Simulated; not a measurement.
System: PbAu₂, space group Fd-3m (No. 227).

The given structure:
```yaml
crystal:
  lattice:
    - [0.00000, 4.02243, 4.02243]
    - [4.02243, 0.00000, 4.02243]
    - [4.02243, 4.02243, 0.00000]
  atoms:
    - { symbol: Pb, position: [0.00000, 0.00000, 0.00000] }
    - { symbol: Pb, position: [0.25000, 0.25000, 0.25000] }
    - { symbol: Au, position: [0.62500, 0.62500, 0.62500] }
    - { symbol: Au, position: [0.12500, 0.62500, 0.62500] }
    - { symbol: Au, position: [0.62500, 0.62500, 0.12500] }
    - { symbol: Au, position: [0.62500, 0.12500, 0.62500] }
```

Input of one of the runs behind the figure:
```
crystal:
  lattice:
    - [0.0, 3.9817935906, 3.9817935906]
    - [3.9817935906, 0.0, 3.9817935906]
    - [3.9817935906, 3.9817935906, 0.0]
  atoms:
    - { symbol: Pb, position: [0.0, 0.0, 0.0] }
    - { symbol: Pb, position: [0.25, 0.25, 0.25] }
    - { symbol: Au, position: [0.625, 0.625, 0.625] }
    - { symbol: Au, position: [0.125, 0.625, 0.625] }
    - { symbol: Au, position: [0.625, 0.625, 0.125] }
    - { symbol: Au, position: [0.625, 0.125, 0.625] }
basis:
  ecutwfc: 500
kpoints:
  mp_grid: { grid: [8, 8, 8] }
hamiltonian:
  xc: r2scan
scf:
  occupations: { method: gaussian, width: 0.02 }
output:
  forces: true
  stress: true
  eigenvalues: true
```

Launched with:
```bash
dft run input.yaml --threads 2 --pin off --max-ram 5120MiB --backend cpu --events-out ev --progress --plain --runs-dir out
```

Method: third-order Birch-Murnaghan fit to density functional energies at scaled volumes of the given relaxed cell, shape and atoms relaxed at each volume (as far as symmetry leaves them free); energies count from the fitted minimum; plane waves with PAW datasets, Γ-centred k mesh. Level: r2SCAN, no spin polarisation.

- wave cutoff: 500 eV
- k mesh: 8×8×8
- occupations: Gaussian
- smearing width: 0.02 eV

Predict the energy above the minimum, pressure and gap on the k mesh against volume. The volume takes the values 19.091, 19.742, 20.393, 21.043, 21.694, 22.345, 22.996, 23.864 Å³/atom.

A third-order Birch–Murnaghan fit gives V0 = 21.70 Å³/atom, B0 = 95.8 GPa and B′ = 5.2. The energy above the minimum is 122.2 meV/atom at volume 19.091 Å³/atom and 52.9 meV/atom at 23.864 Å³/atom; the lowest computed point is at volume 21.694 Å³/atom (−0.1 meV/atom), and no other minimum shows. The pressure falls from 17.16 GPa at volume 19.091 Å³/atom to −6.99 GPa at 23.864 Å³/atom, and changes sign near 21.69 Å³/atom. The gap on the k mesh is zero at volume 19.091 Å³/atom and 19.742 Å³/atom and open elsewhere, at most 0.109 eV at 21.043 Å³/atom.

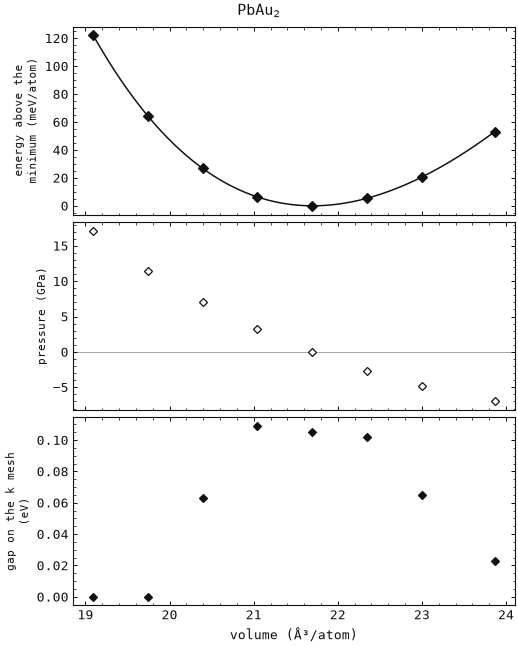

Note: a crossing between the sampled k points may be missed; narrow smearing for a metal.

Timing: 3 of the runs behind this (r2SCAN single point; inputs of 6 atoms) took 28 to 31 s of wall time each, on 2 threads of Intel Xeon at 2.5 GHz (Skylake/Cascade Lake). The hosts were shared, and the program was a development build.
